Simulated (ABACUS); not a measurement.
## Run report: Be2C, single-point calculation at one volume of an equation of state (part 2 of 2)

Continued. System: Be2C (Fm-3m, 3 atoms in the cell). Method: Kohn-Sham DFT of a periodic cell, PBE, PseudoDojo NC SR 0.4.1 PBE standard, no spin polarisation (ABACUS 3.10.1); cutoff 1210.91 eV, 11×11×11 k-mesh, fermi-dirac of 0.05 eV. The structure derives from an entry of the Crystallography Open Database. It belongs to a series of runs on one base structure; here: volume scaled by 1.04.

Geometry of the input (Å; fractional positions):
```
0.0000  2.1935  2.1935
2.1935  0.0000  2.1935
2.1935  2.1935  0.0000
C  0.0000  0.0000  0.0000
Be 0.7500  0.7500  0.7500
Be 0.2500  0.2500  0.2500
```

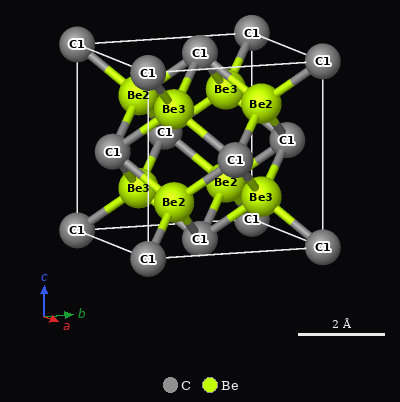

Figure 1. The input geometry (ball-and-stick view of the cell 4 times as large as that of the calculation, set on its symmetry axes, seen slightly off an axis; atoms are numbered from 1 in the order of the input).

## What the program printed, continued
```
 number of pseudo atomic orbitals for Be is 2
WARNING: norm of atomic wavefunction # 2 of atomic type Be is 0.999955, renormalized

 -------------------------------------------
 SELF-CONSISTENT
 -------------------------------------------
                                 init_chg = atomic

 PW ALGORITHM --------------- ION=   1  ELEC=   1--------------------------------

 Density error is 0.249545151444
                          Error Threshold = 0.01
----------------------------------------------------------
     Energy           Rydberg                 eV
----------------------------------------------------------
 E_KohnSham     -67.8397599916       -923.0072868382
 E_Harris       -67.4869327057       -918.2068253403
 E_Fermi        0.7110562426         9.6744164981
----------------------------------------------------------

 PW ALGORITHM --------------- ION=   1  ELEC=   2--------------------------------

 Density error is 0.0582803370663
                          Error Threshold = 0.0020795429287
----------------------------------------------------------
     Energy           Rydberg                 eV
----------------------------------------------------------
 E_KohnSham     -67.9068392629       -923.9199471455
 E_Harris       -68.0198851888       -925.4580158735
 E_Fermi        0.7789411134         10.5980375485
----------------------------------------------------------

 PW ALGORITHM --------------- ION=   1  ELEC=   3--------------------------------

 Density error is 0.00116076307191
                          Error Threshold = 0.000485669475553
----------------------------------------------------------
     Energy           Rydberg                 eV
----------------------------------------------------------
 E_KohnSham     -67.9178061033       -924.0691586635
 E_Harris       -67.8703552182       -923.4235562515
 E_Fermi        0.7496055303         10.1989064642
----------------------------------------------------------

 PW ALGORITHM --------------- ION=   1  ELEC=   4--------------------------------

 Density error is 1.69474692537e-05
                          Error Threshold = 9.67302559921e-06
----------------------------------------------------------
     Energy           Rydberg                 eV
----------------------------------------------------------
 E_KohnSham     -67.9178737684       -924.0700792954
 E_Harris       -67.9149456332       -924.0302399713
 E_Fermi        0.7524047718         10.2369920991
----------------------------------------------------------

 PW ALGORITHM --------------- ION=   1  ELEC=   5--------------------------------

 Density error is 2.50578231288e-07
                          Error Threshold = 1.41228910447e-07
----------------------------------------------------------
     Energy           Rydberg                 eV
----------------------------------------------------------
 E_KohnSham     -67.9178793248       -924.0701548937
 E_Harris       -67.9185367194       -924.0790992064
 E_Fermi        0.7531812017         10.2475559699
----------------------------------------------------------

 PW ALGORITHM --------------- ION=   1  ELEC=   6--------------------------------

 Density error is 5.64953282937e-09
                          Error Threshold = 2.0881519274e-09
----------------------------------------------------------
     Energy           Rydberg                 eV
----------------------------------------------------------
 E_KohnSham     -67.9178794213       -924.0701562061
 E_KS(sigma->0) -67.9178794200       -924.0701561888
 E_Harris       -67.9177366399       -924.0682135657
 E_band         -24.5047669816       -333.4044591114
 E_one_elec     -26.5590095324       -361.3538628764
 E_Hartree      9.7487824592         132.6389900071
 E_xc           -14.1641453436       -192.7130839736
 E_Ewald        -36.9435070019       -502.6421993285
 E_entropy(-TS) -0.0000000025        -0.0000000346
 E_descf        0.0000000000         0.0000000000
 E_exx          0.0000000000         0.0000000000
 E_Fermi        0.7531482218         10.2471072556
----------------------------------------------------------

 charge density convergence is achieved
 final etot is -924.07015621 eV
 EFERMI = 10.247107256 eV

 STATE ENERGY(eV) AND OCCUPATIONS    NSPIN == 1
 1/14 kpoint (Cartesian) = 0.0000 0.0000 0.0000 (1989 pws)
       1       -90.0696     0.00150263
       2       -90.0389     0.00150263
       3       -5.10497     0.00150263
       4        9.63531     0.00150262
       5        9.63531     0.00150262
       6        9.63531     0.00150262
       7        13.7298    8.43686e-34
       8        13.7298    8.43686e-34
       9        13.7298    8.43686e-34
      10        15.9587    3.68476e-53

 2/14 kpoint (Cartesian) = 0.020722 0.020722 0.020722 (2031 pws)
       1       -90.0690      0.0120210
       2       -90.0395      0.0120210
       3       -4.97636      0.0120210
       4        8.53661      0.0120210
       5        9.38973      0.0120210
       6        9.38973      0.0120210
       7        14.0898    5.04577e-36
       8        14.0898    5.04577e-36
       9        14.3959    1.10659e-38
      10        16.3043    2.93648e-55

 3/14 kpoint (Cartesian) = 0.041445 0.041445 0.041445 (2013 pws)
       1       -90.0671      0.0120210
       2       -90.0412      0.0120210
       3       -4.59487      0.0120210
       4        6.50282      0.0120210
       5        8.88539      0.0120210
       6        8.88539      0.0120210
       7        14.7670    6.62236e-42
       8        14.7670    6.62236e-42
       9        15.1444    3.49132e-45
      10        17.2525    1.70537e-63

 4/14 kpoint (Cartesian) = 0.062167 0.062167 0.062167 (2012 pws)
       1       -90.0642      0.0120210
       2       -90.0440      0.0120210
       3       -3.97910      0.0120210
       4        4.43073      0.0120210
       5        8.40573      0.0120210
       6        8.40573      0.0120210
       7        15.0572    1.99407e-44
       8        15.0572    1.99407e-44
       9        15.6371    1.83341e-49
      10        18.1943    1.12668e-71

 5/14 kpoint (Cartesian) = 0.082890 0.082890 0.082890 (2024 pws)
       1       -90.0604      0.0120210
       2       -90.0476      0.0120210
       3       -3.19146      0.0120210
       4        2.61029      0.0120210
       5        8.06456      0.0120210
       6        8.06456      0.0120210
       7        14.8626    9.77239e-43
       8        14.8626    9.77239e-43
       9        16.0136    9.84257e-53
      10        18.8345    3.09499e-77

 6/14 kpoint (Cartesian) = 0.10361 0.10361 0.10361 (2024 pws)
       1       -90.0562      0.0120210
       2       -90.0518      0.0120210
       3       -2.47168      0.0120210
       4        1.35988      0.0120210
       5        7.89201      0.0120210
       6        7.89201      0.0120210
       7        14.6368    8.94019e-41
       8        14.6368    8.94019e-41
       9        16.2325    1.23401e-54
      10        19.1661    4.08217e-80

[... levels at 8 further k points ...]

------------------------------------------------------------------------------------------
 TOTAL-FORCE (eV/Angstrom)
------------------------------------------------------------------------------------------
                        C1         0.0000000000         0.0000000000         0.0000000000
                       Be1         0.0000000000         0.0000000000         0.0000000000
                       Be2         0.0000000000         0.0000000000         0.0000000000
------------------------------------------------------------------------------------------

----------------------------------------------------------------
 TOTAL-STRESS (KBAR)
----------------------------------------------------------------
       -68.6074983218         0.0000000000        -0.0000000000
         0.0000000000       -68.6074983218        -0.0000000000
         0.0000000000        -0.0000000000       -68.6074983218
----------------------------------------------------------------
 TOTAL-PRESSURE: -68.607498 KBAR

 --------------------------------------------
 !FINAL_ETOT_IS -924.0701562060796732 eV
 --------------------------------------------
```

## Standard output
```
ABACUS v3.10.1

               Atomic-orbital Based Ab-initio Computation at UStc

%%%%%%%%%%%%%%%%%%%%%%%%%%%%%%%%%%%%%%%%%%%%%%%%%%%%%%%%%%%%%%%%%%%%%%%%%%%%%%%%%%%%%%%%%%%%%%%%%%%%%%%%%
 Warning: the number of valence electrons in pseudopotential > 2 for Be: [He] 2s2
 Pseudopotentials with additional electrons can yield (more) accurate outcomes, but may be less efficient.
 If you're confident that your chosen pseudopotential is appropriate, you can safely ignore this warning.
%%%%%%%%%%%%%%%%%%%%%%%%%%%%%%%%%%%%%%%%%%%%%%%%%%%%%%%%%%%%%%%%%%%%%%%%%%%%%%%%%%%%%%%%%%%%%%%%%%%%%%%%%

 UNIFORM GRID DIM        : 36 * 36 * 36
 UNIFORM GRID DIM(BIG)   : 36 * 36 * 36
 ---------------------------------------------------------
 Self-consistent calculations for electrons
 ---------------------------------------------------------
 SPIN    KPOINTS         PROCESSORS  THREADS
 1       56              4           4
 ---------------------------------------------------------
 Use plane wave basis
 ---------------------------------------------------------
 ELEMENT NATOM       XC
 C       1
 Be      2
 ---------------------------------------------------------
 Initial plane wave basis and FFT box
 ---------------------------------------------------------
 -------------------------------------------
 SELF-CONSISTENT :
 -------------------------------------------
 START CHARGE      : atomic
 ITER       ETOT/eV          EDIFF/eV         DRHO
 DA1     -9.23007287e+02   0.00000000e+00   2.4955e-01
 DA2     -9.23919947e+02  -9.12660307e-01   5.8280e-02
 DA3     -9.24069159e+02  -1.49211518e-01   1.1608e-03
 DA4     -9.24070079e+02  -9.20631892e-04   1.6947e-05
 DA5     -9.24070155e+02  -7.55983832e-05   2.5058e-07
 DA6     -9.24070156e+02  -1.31233214e-06   5.6495e-09
----------------------------------------------------------------
 TOTAL-STRESS (KBAR)
----------------------------------------------------------------
       -68.6074983218         0.0000000000        -0.0000000000
         0.0000000000       -68.6074983218        -0.0000000000
         0.0000000000        -0.0000000000       -68.6074983218
----------------------------------------------------------------
 TOTAL-PRESSURE: -68.607498 KBAR
```

## Key numbers

- outcome: converged
- space group (tolerance 0.01 Å): Fm-3m (225)
- electrons treated: 12
- free energy: −924.0702 eV
- Fermi energy: 10.247 eV
- gap on the k-point mesh: 1.25 eV
- pressure: −6.86 GPa
- largest force (length of the vector): under 0.001 eV/Å

## Remarks

The cell is under a tension of 6.9 GPa at this level, so it is not at its volume of zero pressure.

Hardware: 4 MPI ranks of Intel Xeon 6975P-C (Granite Rapids). The host was shared with other jobs.
